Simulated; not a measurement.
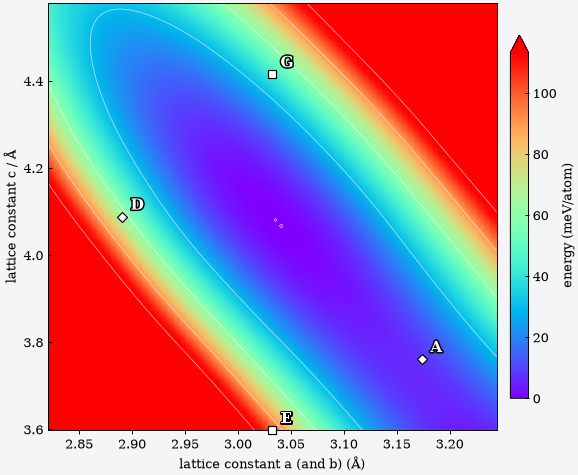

ZrTi (P4/mmm, No. 123; 2 atoms in the cell). The energy is mapped over the lattice constants a and c of the conventional cell. First axis: lattice constant a (and b). Second axis: lattice constant c. Nothing is relaxed (symmetry fixes all fractional coordinates). The grid has 7 × 7 points. Points are written as (first, second). Energies: meV/atom, counted from the lowest grid point. Level of theory: DFT LDA, scalar-relativistic, plane waves, PAW. Settings: cutoff 520 eV, k-mesh 14×14×12 in the order of the run's cell vectors, gaussian smearing 0.15 eV, no spin polarisation.

Drawn: a smooth colour map with a few white contour lines, one colour for all values above the top of the scale, lettered points. Between grid points the surface is interpolated.

Is D the lowest point of the computed grid?

Answer. No. D lies 66 meV/atom above the lowest grid point, which is at (3.032 Å, 4.088 Å).

Rank the lettered points by energy, lowest first.

Answer. A (7 meV/atom), G (43 meV/atom), D (66 meV/atom), E (100 meV/atom).

Run time: a run of the calculation behind this (2 atoms in its input) took 17 min of wall time on one thread of Arm Neoverse N1. The command was `dft run input.yaml --threads 1 --pin off --max-ram 2048MiB --backend cpu --events-out ev --progress --plain --runs-dir out`. The host was shared with other jobs. The program was a development build.
